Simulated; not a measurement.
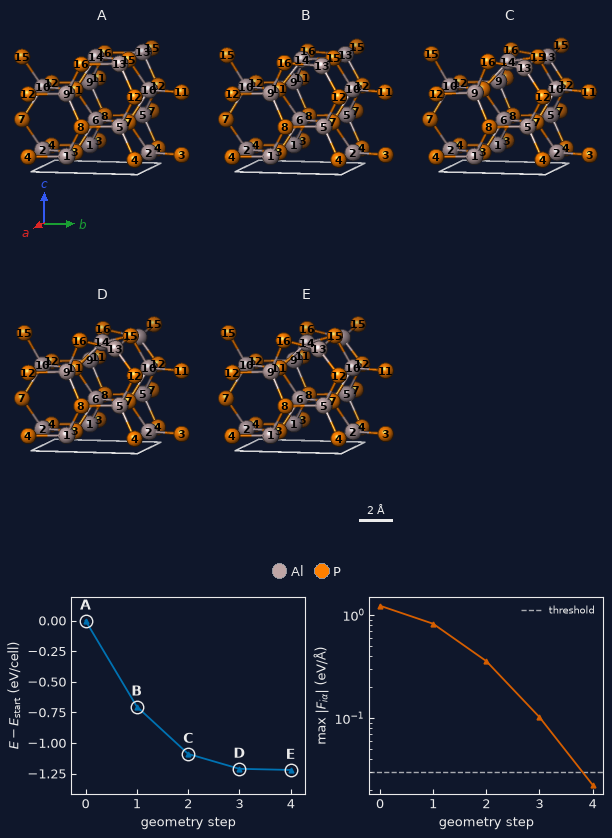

Frames of a constrained relaxation of a slab of composition AlP (cut from the P6_3mc phase), marked on the history of the run. The picture is a ball-and-stick view of the cell of the calculation, outlined in the plane, without the vacuum (origin shifted), seen slightly off an axis.

Case: clean slab, lower half held. The slab is the (1 1 0) face of AlP. 8 atoms are held fixed.

The calculation used DFT PBE+D3(BJ), scalar-relativistic, plane waves, PAW.

Input file:
```yaml
crystal:
  lattice:
    - [6.3209747516, 0.0, 0.0]
    - [0.0, 6.6646784163, 0.0]
    - [0.0, 0.0, 22.7717808166]
  atoms:
    - { symbol: Al, position: [0.9998097188, 0.1666666667, 0.3732690064] }
    - { symbol: Al, position: [0.4998097188, 0.8333333333, 0.3732690064] }
    - { symbol: P, position: [0.6251902812, 0.1666666667, 0.3732690064] }
    - { symbol: P, position: [0.1251902812, 0.8333333333, 0.3732690064] }
    - { symbol: Al, position: [0.9998097188, 0.6666666667, 0.4577563355] }
    - { symbol: Al, position: [0.4998097188, 0.3333333333, 0.4577563355] }
    - { symbol: P, position: [0.6251902812, 0.6666666667, 0.4577563355] }
    - { symbol: P, position: [0.1251902812, 0.3333333333, 0.4577563355] }
    - { symbol: Al, position: [0.9998097188, 0.1666666667, 0.5422436645] }
    - { symbol: Al, position: [0.4998097188, 0.8333333333, 0.5422436645] }
    - { symbol: P, position: [0.6251902812, 0.1666666667, 0.5422436645] }
    - { symbol: P, position: [0.1251902812, 0.8333333333, 0.5422436645] }
    - { symbol: Al, position: [0.9998097188, 0.6666666667, 0.6267309936] }
    - { symbol: Al, position: [0.4998097188, 0.3333333333, 0.6267309936] }
    - { symbol: P, position: [0.6251902812, 0.6666666667, 0.6267309936] }
    - { symbol: P, position: [0.1251902812, 0.3333333333, 0.6267309936] }
basis:
  ecutwfc: 420
kpoints:
  mp_grid: { grid: [4, 4, 1] }
hamiltonian:
  xc: pbe
  dispersion: d3bj
scf:
  occupations: { method: gaussian, width: 0.05 }
output:
  forces: true
  eigenvalues: true
  write_density: true
  write_potential: true
  elf: true
  volumetric_format: npy
relax:
  adjacent_minimum: "off"
  f_tol: 0.03
  max_steps: 70
  constraints: [{ sites: [0, 1, 2, 3, 4, 5, 6, 7] }]
efield:
  axis: 3
  dipole_correction: true
  ramp_width: 0.04
```

Run as
```bash
dft run input.yaml --threads 2 --pin off --max-ram 5120MiB --backend cpu --events-out ev --progress --plain --runs-dir out
```

Q: What happens along the run?

A: The largest moves, 0.64 Å, are those of Al13 and Al14. Al14 goes at 47° to the normal (−c side). Largest moves by element: Al 0.64 Å, P 0.23 Å. The lattice vectors keep their values. Among the contacts that change: Al13–P15 2.368 → 2.303 Å, Al13–P16 2.359 → 2.298 Å, P7–Al10 2.359 → 2.410 Å, P11–Al14 2.359 → 2.329 Å. Among the angles between lasting bonds that change: Al10–P15–Al14 109.3° → 89.7°, Al6–P11–Al14 109.3° → 94.0°, P15–Al13–P16 109.6° → 121.5°. Over 4 geometry steps the energy falls by 1.220 eV per cell of the calculation. Largest force component left free by the constraints: 1.2 eV/Å at the start, 0.023 eV/Å at the end. The run took 2.3 min on 2 threads of Intel(R) Xeon(R) Processor @ 2.70GHz, on a shared host, peak memory 1.1 GiB. From step 0 to 1: Al atoms move most (0.19 Å), energy −0.702 eV per cell of the calculation. From step 1 to 2: Al atoms move most (0.19 Å), energy −0.386 eV per cell of the calculation. From step 2 to 3: Al atoms move most (0.20 Å), energy −0.122 eV per cell of the calculation. From step 3 to 4: Al atoms move most (0.07 Å), energy −9.2 meV per cell of the calculation.
